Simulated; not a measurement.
Geometry relaxation of Ti₃O₄ (part 2 of 2)

Ti₃O₄ (I4/mmm, 7 atoms in the cell); DFT r2SCAN, scalar-relativistic, plane waves, PAW, spin-polarised; cutoff 500 eV, 12×12×12 k-mesh, Gaussian smearing of 0.05 eV, collinear spins. The structure derives from a Materials Project entry.

Geometry of the input (Å; fractional positions):
```
-2.0625  2.0625  4.0780
2.0625  -2.0625  4.0780
2.0625  2.0625  -4.0780
Ti 0.2500  0.7500  0.5000
Ti 0.5000  0.5000  0.0000
Ti 0.7500  0.2500  0.5000
O  0.0000  0.5000  0.5000
O  0.2439  0.2439  0.0000
O  0.5000  0.0000  0.5000
O  0.7561  0.7561  0.0000
```

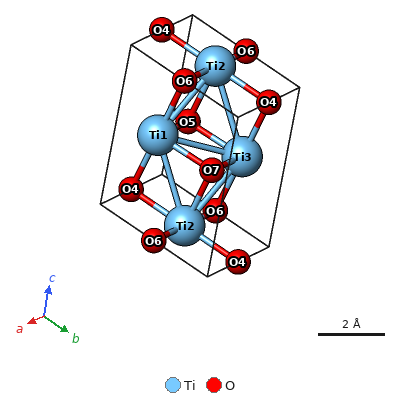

Figure 1. The geometry at step 2 of the log (ball-and-stick view of the reduced cell, seen slightly off an axis; atoms are numbered from 1 in the order of the input).

Output, continued:
```
SCF iter   1: F=—  HF=-9798.245620 eV  |F-HF|=—  |Δ(HF+E_count)|=         —  Δρ=7.14e-5 (↑7.13e-5 ↓7.14e-5)  dr2=7.86e-6  dr2_τ=5.58e-5  dr2_m=1.25e-11  M=-0.000 μB ∫|m|=0.000 μB  β_m=0.30  ethr=1.17e-8  ⟨swp⟩=2.2  Hψ=58252  notcnv=0
preconditioner: auto → Kerker (q_TF=auto, 2.364 Å⁻¹)  [metal: Δε(μ)=0.004 eV  Ē_g=10.864 eV  σ=0.050 eV  W_gap=0.04  n_scr=14 (ndim 8)  ℏωp=26.7 eV  f_vac=0.022  D(μ)=2.54/eV (n_scr^D=14)]
spin=Collinear: Kerker preconditioning applied to the charge; magnetization (m = ρ↑ − ρ↓) channel mixes plain (no charge-response kernel on spin).
SCF iter   2: F=—  HF=-9798.245635 eV  |F-HF|=—  |Δ(HF+E_count)|=   1.53e-5  Δρ=4.10e-5 (↑4.09e-5 ↓4.10e-5)  dr2=2.59e-6  dr2_τ=6.06e-8  dr2_m=7.25e-12  M=-0.000 μB ∫|m|=0.000 μB  β_m=0.81  ethr=1.17e-8  ⟨swp⟩=2.0  Hψ=18298  notcnv=0  κ⁻¹=1.0e0(r=1)
SCF iter   3: F=—  HF=-9798.245636 eV  |F-HF|=—  |Δ(HF+E_count)|=   1.35e-7  Δρ=2.50e-5 (↑2.49e-5 ↓2.50e-5)  dr2=1.01e-6  dr2_τ=2.10e-8  dr2_m=6.41e-13  M=-0.000 μB ∫|m|=0.000 μB  β_m=0.56  ethr=4.32e-9  ⟨swp⟩=2.1  Hψ=15476  notcnv=0  κ⁻¹=1.0e-2(r=2)
SCF iter   4: F=—  HF=-9798.245636 eV  |F-HF|=—  |Δ(HF+E_count)|=   5.43e-7  Δρ=1.32e-5 (↑1.32e-5 ↓1.32e-5)  dr2=3.51e-7  dr2_τ=5.91e-9  dr2_m=1.74e-13  M=-0.000 μB ∫|m|=0.000 μB  β_m=0.88  ethr=1.68e-9  ⟨swp⟩=2.6  Hψ=17908  notcnv=0  κ⁻¹=6.6e-4(r=3)
SCF iter   5: F=—  HF=-9798.245636 eV  |F-HF|=—  |Δ(HF+E_count)|=   2.23e-7  Δρ=4.17e-6 (↑4.17e-6 ↓4.16e-6)  dr2=5.81e-8  dr2_τ=6.33e-10  dr2_m=2.25e-14  M=-0.000 μB ∫|m|=0.000 μB  β_m=0.30  ethr=5.85e-10  ⟨swp⟩=2.0  Hψ=18231  notcnv=0  κ⁻¹=8.0e-5(r=4)
SCF iter   6: F=—  HF=-9798.245636 eV  |F-HF|=—  |Δ(HF+E_count)|=   1.66e-8  Δρ=2.66e-6 (↑2.66e-6 ↓2.66e-6)  dr2=2.49e-8  dr2_τ=1.87e-10  dr2_m=4.51e-14  M=-0.000 μB ∫|m|=0.000 μB  β_m=0.66  ethr=9.68e-11  ⟨swp⟩=2.1  Hψ=15961  notcnv=0  κ⁻¹=3.2e-5(r=5)
SCF iter   7: F=—  HF=-9798.245636 eV  |F-HF|=—  |Δ(HF+E_count)|=   1.66e-8  Δρ=1.59e-6 (↑1.59e-6 ↓1.59e-6)  dr2=1.13e-8  dr2_τ=6.19e-11  dr2_m=2.18e-14  M=-0.000 μB ∫|m|=0.000 μB  β_m=1.00  ethr=4.15e-11  ⟨swp⟩=2.5  Hψ=20024  notcnv=0  κ⁻¹=1.2e-5(r=6)
SCF iter   8: F=-9798.245636 eV  HF=-9798.245636 eV  |F-HF|=4.62e-10  |Δ(HF+E_count)|=  8.51e-10  Δρ=1.10e-6 (↑1.10e-6 ↓1.10e-6)  dr2=2.24e-9  dr2_τ=6.64e-11  dr2_m=9.28e-16  M=-0.000 μB ∫|m|=0.000 μB  ethr=1.89e-11  ⟨swp⟩=2.0  Hψ=40512  notcnv=0
the starting moments were not kept: the SCF closed with an absolute magnetisation of 4.4e-8 μB, where they sum to 0.15 μB in size (3 sites). That is at most 0.1 of that sum. Measured as dr2_m measures the in/out step, that magnetisation stands 2.9e-16 eV from none, at or under the dr2_threshold of 2.9e-8 eV: it is no larger than a step whose dr2_m would equal this threshold.
SCF 3 converged in 8 iterations: F = -9798.245636 eV  dr2 = 2.24e-9
relax step   3: F+E_penalty+E_count = -9798.24563636 eV  Δ(F+E_penalty+E_count) = -3.464e-5 eV  max|allowed force component| = 2.254e-5 eV/Å  Δτ_max = 0.0016 Å  P = -0.000 GPa  Ω = 69.387 Å³  energy of the carried Pulay correction = -9.306e-18 eV  fix = [volume]  reactions: volume -0.000 GPa  (8 SCF iters, dr2 threshold 2.95e-8 eV, accepted)
Initial wavefunctions: pseudopotential atomic-orbital guess (no wavefunctions were taken with the density)
iter 1 solved again at ethr=8.89e-9 eV; its pass at ethr=3.10e-3 eV (dr2=5.33e-6 eV) is discarded
SCF iter   1: F=—  HF=-9798.245626 eV  |F-HF|=—  |Δ(HF+E_count)|=         —  Δρ=1.78e-5 (↑1.78e-5 ↓1.78e-5)  dr2=4.71e-7  dr2_τ=7.72e-9  dr2_m=8.05e-16  M=-0.000 μB ∫|m|=0.000 μB  β_m=0.45  ethr=8.89e-9  ⟨swp⟩=4.3  Hψ=88388  notcnv=0
preconditioner: auto → Kerker (q_TF=auto, 2.364 Å⁻¹)  [metal: Δε(μ)=0.003 eV  Ē_g=10.860 eV  σ=0.050 eV  W_gap=0.04  n_scr=14 (ndim 8)  ℏωp=26.7 eV  f_vac=0.022  D(μ)=2.54/eV (n_scr^D=14)]
spin=Collinear: Kerker preconditioning applied to the charge; magnetization (m = ρ↑ − ρ↓) channel mixes plain (no charge-response kernel on spin).
SCF iter   2: F=—  HF=-9798.245638 eV  |F-HF|=—  |Δ(HF+E_count)|=   1.19e-5  Δρ=6.51e-6 (↑6.51e-6 ↓6.51e-6)  dr2=5.95e-8  dr2_τ=8.85e-9  dr2_m=5.80e-16  M=-0.000 μB ∫|m|=0.000 μB  β_m=0.83  ethr=7.84e-10  ⟨swp⟩=3.0  Hψ=22840  notcnv=0  κ⁻¹=1.0e0(r=1)
SCF iter   3: F=—  HF=-9798.245638 eV  |F-HF|=—  |Δ(HF+E_count)|=   1.16e-7  Δρ=4.73e-6 (↑4.73e-6 ↓4.73e-6)  dr2=2.72e-8  dr2_τ=6.06e-10  dr2_m=1.85e-16  M=-0.000 μB ∫|m|=0.000 μB  β_m=1.00  ethr=9.91e-11  ⟨swp⟩=1.9  Hψ=16329  notcnv=0  κ⁻¹=1.9e-2(r=2)
SCF iter   4: F=—  HF=-9798.245638 eV  |F-HF|=—  |Δ(HF+E_count)|=   1.02e-7  Δρ=3.24e-6 (↑3.23e-6 ↓3.24e-6)  dr2=1.29e-8  dr2_τ=2.33e-10  dr2_m=8.04e-17  M=-0.000 μB ∫|m|=0.000 μB  β_m=1.00  ethr=4.54e-11  ⟨swp⟩=1.7  Hψ=13589  notcnv=0  κ⁻¹=1.4e-3(r=3)
SCF iter   5: F=—  HF=-9798.245638 eV  |F-HF|=—  |Δ(HF+E_count)|=   7.02e-8  Δρ=2.17e-6 (↑2.17e-6 ↓2.17e-6)  dr2=6.73e-9  dr2_τ=1.22e-10  dr2_m=1.51e-16  M=-0.000 μB ∫|m|=0.000 μB  β_m=0.39  ethr=2.15e-11  ⟨swp⟩=2.3  Hψ=16903  notcnv=0  κ⁻¹=1.3e-4(r=4)
SCF iter   6: F=—  HF=-9798.245638 eV  |F-HF|=—  |Δ(HF+E_count)|=   4.56e-8  Δρ=1.37e-6 (↑1.37e-6 ↓1.37e-6)  dr2=3.28e-9  dr2_τ=5.23e-11  dr2_m=1.64e-16  M=-0.000 μB ∫|m|=0.000 μB  β_m=0.49  ethr=1.12e-11  ⟨swp⟩=2.2  Hψ=17663  notcnv=0  κ⁻¹=1.2e-5(r=5)
SCF iter   7: F=—  HF=-9798.245638 eV  |F-HF|=—  |Δ(HF+E_count)|=   1.46e-8  Δρ=1.07e-6 (↑1.07e-6 ↓1.07e-6)  dr2=1.93e-9  dr2_τ=3.12e-11  dr2_m=3.18e-17  M=-0.000 μB ∫|m|=0.000 μB  β_m=0.30  ethr=5.47e-12  ⟨swp⟩=2.2  Hψ=16145  notcnv=0  κ⁻¹=7.5e-6(r=6)
SCF iter   8: F=—  HF=-9798.245638 eV  |F-HF|=—  |Δ(HF+E_count)|=   1.39e-8  Δρ=6.60e-7 (↑6.60e-7 ↓6.60e-7)  dr2=6.43e-10  dr2_τ=9.81e-12  dr2_m=1.72e-16  M=-0.000 μB ∫|m|=0.000 μB  β_m=0.30  ethr=3.22e-12  ⟨swp⟩=2.1  Hψ=18248  notcnv=0  κ⁻¹=2.2e-6(r=7)
SCF iter   9: F=—  HF=-9798.245638 eV  |F-HF|=—  |Δ(HF+E_count)|=   4.53e-9  Δρ=3.68e-7 (↑3.68e-7 ↓3.68e-7)  dr2=1.85e-10  dr2_τ=2.94e-12  dr2_m=3.66e-17  M=-0.000 μB ∫|m|=0.000 μB  β_m=0.61  ethr=1.07e-12  ⟨swp⟩=2.0  Hψ=20700  notcnv=0  κ⁻¹=1.3e-6(r=8)
SCF iter  10: F=—  HF=-9798.245638 eV  |F-HF|=—  |Δ(HF+E_count)|=   1.43e-9  Δρ=1.70e-7 (↑1.70e-7 ↓1.70e-7)  dr2=4.03e-11  dr2_τ=7.80e-13  dr2_m=1.31e-17  M=-0.000 μB ∫|m|=0.000 μB  β_m=1.00  ethr=1.00e-12  ⟨swp⟩=2.0  Hψ=16494  notcnv=0  κ⁻¹=4.7e-5(r=8)
SCF iter  11: F=-9798.245638 eV  HF=-9798.245638 eV  |F-HF|=2.22e-10  |Δ(HF+E_count)|=  3.91e-10  Δρ=2.25e-7 (↑2.25e-7 ↓2.25e-7)  dr2=2.38e-10  dr2_τ=1.54e-12  dr2_m=2.55e-18  M=-0.000 μB ∫|m|=0.000 μB  ethr=1.00e-12  ⟨swp⟩=2.7  Hψ=40131  notcnv=0
the starting moments were not kept: the SCF closed with an absolute magnetisation of 7.9e-9 μB, where they sum to 0.15 μB in size (3 sites). That is at most 0.1 of that sum. Measured as dr2_m measures the in/out step, that magnetisation stands 1.8e-17 eV from none, at or under the dr2_threshold of 2.8e-10 eV: it is no larger than a step whose dr2_m would equal this threshold.
SCF 4 converged in 11 iterations: F = -9798.245638 eV  dr2 = 2.38e-10
relax step   4: F+E_penalty+E_count = -9798.24563830 eV  Δ(F+E_penalty+E_count) = -1.939e-6 eV  max|allowed force component| = 2.086e-5 eV/Å  Δτ_max = 0.0000 Å  P = -0.000 GPa  Ω = 69.387 Å³  fix = [volume]  reactions: volume -0.000 GPa  stress off target by 9.88e-4 GPa on what of the cell is left free  SCF on the basis re-selected at this cell (its energy is not comparable with the rows above)  (11 SCF iters)
basis re-selected at this cell: Δ(F+E_penalty+E_count) = -1.939e-6 eV, ΔP = -0.000 GPa vs the last step (what re-selecting the basis moved, of the pressure what is left beyond the Pulay correction that the steps carried, after the strain that the cell walked since its last selection, with what the two solves' SCF thresholds leave and, on support functions, any second-order correction that the steps lacked; it is no measure of the basis error at this ecutwfc). This SCF's stress stands 9.88e-4 GPa from its target on what of the cell is left free (relax.cell.stress_tol is 1.00e-1 GPa) and its largest allowed force component is 2.09e-5 eV/Å (relax.f_tol is 1.00e-2 eV/Å): within both
SCF converged after 11 iterations
Stability not checked: this state was not tested for a lower state beside it, because the mixer in use, unlike msr1, does not test its closes by its own steps (another_mixer; see scf.mixing.algorithm and scf.lower_state_search)
Magnetization: -0.0000 μB (30.0000 up, 30.0000 down)
Absolute magnetization: 0.0000 μB (∫|ρ↑−ρ↓|, with the PAW one-centre terms)
Spin contamination: 0.0000 ħ² per cell (⟨S²⟩ above its minimum at these occupations)
Per-site moments (μB) at R_I (Å): [(6.851475201118986e-10, 0.8413001952635373), (-3.6873907649392105e-9, 0.850658562880022), (6.851475537822361e-10, 0.8413001952635373), (2.3529543037335977e-10, 0.8413001952635373), (-8.162885281435132e-11, 0.8508663649828326), (2.3529545900060534e-10, 0.8413001952635373), (-8.162891765222078e-11, 0.8508663649828326)]
Free energy (F): -9798.245638 eV
Harris-Foulkes:  -9798.245638 eV  (|F-HF|=2.22e-10)
Internal energy: -9798.242467 eV  (E = F + TS)
E sigma→0 (E₀):  -9798.244053 eV
Entropy (-TS):   -0.003171 eV (-0.453 meV/atom)
Fermi energy:    14.971193 eV
--- Per-component energies (eV) ---
  E_band       = -454.659025
  E_kinetic    = 1535.343732
  E_local      = -3506.484195  (includes V_loc(G=0)·N_el)
  E_nonlocal   = 209.731521
  E_hartree    = 1384.334555
  E_xc         = -578.085351
  E_vxc        = -828.304919  (∫ρ·V_xc dr)
  E_paw        = -3810.381720  (= ΣΔE_a)
  E_vpaw       = -687.777428  (= ΣTr[D̂ρ^β])
  E_aug_tail   = 0.004294  (compensation charges beyond the density's cutoff)
  E_vtau       = 54.158891  (kinetic-family band-sum trace: ∫τ·v_τ [+ j·A + Jᵃ·Aᵃ] dr)
  E_ewald      = -5031.817168
  E_core_change = -0.888135  (= ΣΔE_core)
  E_smearing   = -0.003171  (= −TS)
  E_closure    = 0.000000  (closes the sum)
  Σ components = -9798.245638   (vs F -9798.245638, Δ=0.00e0)
--- Forces (eV/Å), atoms counted from 1 ---
  atom   1  Ti     0.00000000    -0.00000000     0.00000000
  atom   2  Ti     0.00000000    -0.00000000     0.00000000
  atom   3  Ti     0.00000000     0.00000000     0.00000000
  atom   4  O      0.00000000     0.00000000    -0.00000000
  atom   5  O      0.00000000     0.00000000    -0.00002086
  atom   6  O      0.00000000     0.00000000    -0.00000000
  atom   7  O      0.00000000     0.00000000     0.00002086
  max |Σ_I F_I| component: 3.47e-18 eV/Å
--- Stress (GPa, compression-positive) ---
        0.000254       0.000000       0.000000
        0.000000       0.000254      -0.000000
       -0.000000      -0.000000      -0.001228
  P = ⅓ Tr σ = -0.0002 GPa (-0.002 kbar)
--- Band table (eV; the first three rows and the last of 326) ---
  k-point 0 ↑: bands = ["-45.7695", "-45.6564", "-45.5373", "-21.1793", "-21.1512", "-21.1512", "-21.0117", "-20.9602", "-20.9602", "-20.7427", "-20.7427", "-20.6112", "-8.0522", "-7.3204", "-6.7632", "-5.9784", "7.5227", "7.5986", "7.5986", "7.6870", "8.1992", "8.1992", "8.2184", "9.0682", "9.0682", "10.3505", "10.6532", "10.6532", "12.1554", "14.3121", "14.3121", "15.4425", "15.4590", "15.4590", "15.8440", "16.2320", "16.6394", "16.6394"]
  k-point 1 ↑: bands = ["-45.7654", "-45.6594", "-45.5383", "-21.2099", "-21.1314", "-21.1242", "-21.0605", "-20.9709", "-20.9179", "-20.7723", "-20.7370", "-20.6089", "-7.9809", "-7.2767", "-6.7272", "-5.9655", "7.3314", "7.4952", "7.6072", "7.7185", "7.7717", "8.2064", "8.5542", "8.7385", "8.9094", "10.2682", "10.4079", "10.5620", "12.4735", "14.3623", "14.3797", "15.4808", "15.4838", "15.6127", "16.1596", "16.3607", "16.6213", "16.6342"]
  k-point 2 ↑: bands = ["-45.7538", "-45.6674", "-45.5412", "-21.2669", "-21.1293", "-21.1014", "-21.0502", "-21.0115", "-20.8653", "-20.8402", "-20.7229", "-20.6050", "-7.7828", "-7.1565", "-6.6289", "-5.9302", "6.8702", "7.1793", "7.4123", "7.6447", "7.7481", "7.9953", "8.1786", "8.5108", "8.6613", "9.8795", "10.0388", "10.4280", "13.2110", "14.5161", "14.5725", "15.6177", "15.6736", "15.9204", "16.5841", "16.6107", "16.6494", "16.8892"]
  k-point 162 ↓: bands = ["-45.7472", "-45.6573", "-45.5595", "-21.2260", "-21.2260", "-21.0973", "-20.9533", "-20.8203", "-20.8203", "-20.8063", "-20.8063", "-20.7647", "-7.6715", "-7.5504", "-6.4489", "-6.4456", "7.0818", "7.3218", "7.3218", "7.6167", "9.0189", "9.0189", "9.2489", "9.3868", "9.3868", "9.6592", "10.2004", "10.2004", "12.4746", "12.5125", "12.5125", "14.9439", "16.0542", "16.4422", "16.4596", "16.4596", "16.9999", "16.9999"]
--- Relaxed structure (3 steps of the walk, 3 accepted, 1 SCFs on fresh bases) ---
  F+E_penalty+E_count = -9798.24563830 eV   max|allowed force component| = 2.086e-5 eV/Å   (the final SCF, on the basis selected at the relaxed cell)
  cell:  # Å, volume = 69.3872 Å³
    - [-2.062202576678841, 2.062202576678841, 4.079031249762607]
    - [2.062202576678841, -2.062202576678841, 4.079031249762607]
    - [2.062202576678841, 2.062202576678841, -4.079031249762607]
  atoms:
    - { symbol: Ti, position: [0.25, 0.7499999999999999, 0.5] }
    - { symbol: Ti, position: [0.49999999999999994, 0.49999999999999994, 4.8948615713767446e-36] }
    - { symbol: Ti, position: [0.7499999999999999, 0.25, 0.5] }
    - { symbol: O, position: [1.1394322605893892e-20, 0.5, 0.5] }
    - { symbol: O, position: [0.24441229916509746, 0.24441229916509746, 2.7652731521603056e-36] }
    - { symbol: O, position: [0.5, 1.1394322605893889e-20, 0.5] }
    - { symbol: O, position: [0.7555877008349025, 0.7555877008349025, 7.57159749940385e-36] }
--- Löwdin populations: 7 sites ---
  site symbol       q [e]    m [muB]
     0     Ti     10.9748     0.0000
     1     Ti     10.9887    -0.0000
     2     Ti     10.9748     0.0000
     3      O      6.7295     0.0000
     4      O      6.6970    -0.0000
     5      O      6.7295     0.0000
     6      O      6.6970    -0.0000
  spilling = 0.003480 (of n_electrons = 60.000000)
```

File populations.tsv:
```
# site	symbol	l	j	q_up	q_dn
# orbitals = lowdin
# n_electrons = 60.000000
# spilling = 0.003480
0	Ti	0_3S	-	0.954841	0.954841
0	Ti	0_4S	-	0.214374	0.214374
0	Ti	1_3P	-	2.993825	2.993825
0	Ti	2_3D	-	1.324372	1.324372
1	Ti	0_3S	-	0.955167	0.955167
1	Ti	0_4S	-	0.214022	0.214022
1	Ti	1_3P	-	2.994210	2.994210
1	Ti	2_3D	-	1.330931	1.330931
2	Ti	0_3S	-	0.954841	0.954841
2	Ti	0_4S	-	0.214374	0.214374
2	Ti	1_3P	-	2.993825	2.993825
2	Ti	2_3D	-	1.324372	1.324372
3	O	0_2S	-	0.871262	0.871262
3	O	1_2P	-	2.493487	2.493487
4	O	0_2S	-	0.860944	0.860944
4	O	1_2P	-	2.487537	2.487537
5	O	0_2S	-	0.871262	0.871262
5	O	1_2P	-	2.493487	2.493487
6	O	0_2S	-	0.860944	0.860944
6	O	1_2P	-	2.487537	2.487537
```

Trajectory as extended XYZ (Å, eV, eV/Å), 4 frames, from step=1 to step=4:
```
7
Lattice="-2.0625 2.0625 4.0780 2.0625 -2.0625 4.0780 2.0625 2.0625 -4.0780" Properties=species:S:1:pos:R:3:forces:R:3 step=1 energy=-9798.24537 pressure_GPa=-0.15
Ti    2.0625    0.0000    2.0390    0.0000   0.0000   0.0000
Ti    0.0000    0.0000    4.0780    0.0000   0.0000   0.0000
Ti    0.0000    2.0625    2.0390    0.0000   0.0000   0.0000
O     2.0625    0.0000    0.0000    0.0000   0.0000   0.0000
O     0.0000    0.0000    1.9889    0.0000   0.0000   0.0594
O     0.0000    2.0625    0.0000    0.0000   0.0000   0.0000
O     0.0000    0.0000    6.1671    0.0000   0.0000  -0.0594
7
Lattice="-2.0623 2.0623 4.0788 2.0623 -2.0623 4.0788 2.0623 2.0623 -4.0788" Properties=species:S:1:pos:R:3:forces:R:3 step=2 energy=-9798.24560 pressure_GPa=-0.06
Ti    2.0623    0.0000    2.0394    0.0000   0.0000   0.0000
Ti    0.0000    0.0000    4.0788    0.0000   0.0000   0.0000
Ti    0.0000    2.0623    2.0394    0.0000   0.0000   0.0000
O     2.0623    0.0000    0.0000    0.0000   0.0000   0.0000
O     0.0000    0.0000    1.9922    0.0000   0.0000   0.0217
O     0.0000    2.0623    0.0000    0.0000   0.0000   0.0000
O     0.0000    0.0000    6.1653    0.0000   0.0000  -0.0217
7
Lattice="-2.0622 2.0622 4.0790 2.0622 -2.0622 4.0790 2.0622 2.0622 -4.0790" Properties=species:S:1:pos:R:3:forces:R:3 step=3 energy=-9798.24564 pressure_GPa=-0.00
Ti    2.0622    0.0000    2.0395    0.0000   0.0000   0.0000
Ti    0.0000    0.0000    4.0790    0.0000   0.0000   0.0000
Ti    0.0000    2.0622    2.0395    0.0000   0.0000   0.0000
O     2.0622    0.0000    0.0000    0.0000   0.0000   0.0000
O     0.0000    0.0000    1.9939    0.0000   0.0000   0.0000
O     0.0000    2.0622    0.0000    0.0000   0.0000   0.0000
O     0.0000    0.0000    6.1641    0.0000   0.0000   0.0000
7
Lattice="-2.0622 2.0622 4.0790 2.0622 -2.0622 4.0790 2.0622 2.0622 -4.0790" Properties=species:S:1:pos:R:3:forces:R:3 step=4 energy=-9798.24564 pressure_GPa=-0.00
Ti    2.0622    0.0000    2.0395    0.0000   0.0000   0.0000
Ti    0.0000    0.0000    4.0790    0.0000   0.0000   0.0000
Ti    0.0000    2.0622    2.0395    0.0000   0.0000   0.0000
O     2.0622    0.0000    0.0000    0.0000   0.0000   0.0000
O     0.0000    0.0000    1.9939    0.0000   0.0000   0.0000
O     0.0000    2.0622    0.0000    0.0000   0.0000   0.0000
O     0.0000    0.0000    6.1641    0.0000   0.0000   0.0000
```

Results in brief:

```tsv
quantity	value
outcome	converged
space group (tolerance 0.01 Å)	I4/mmm (139)
electrons treated	60
free energy	−9798.2456 eV
Fermi energy	14.971 eV
gap on the k-point mesh	none (metallic)
net moment of the cell	0.00 μB
integrated absolute moment	0.00 μB
pressure	0.00 GPa
final volume	69.39 Å³
largest force (length of the vector) at the end	under 0.001 eV/Å
final cell	a = 5.014 Å, b = 5.014 Å, c = 5.014 Å, α = 131.43°, β = 131.43°, γ = 71.13°
hardware	4 threads of Intel Xeon @ 2.70GHz, 189 GiB of memory available, shared host
wall time	3.8 min (CPU time 13 min)
peak memory	1.4 GiB
```

Remarks:

The program warns: starting moments were lost or changed.
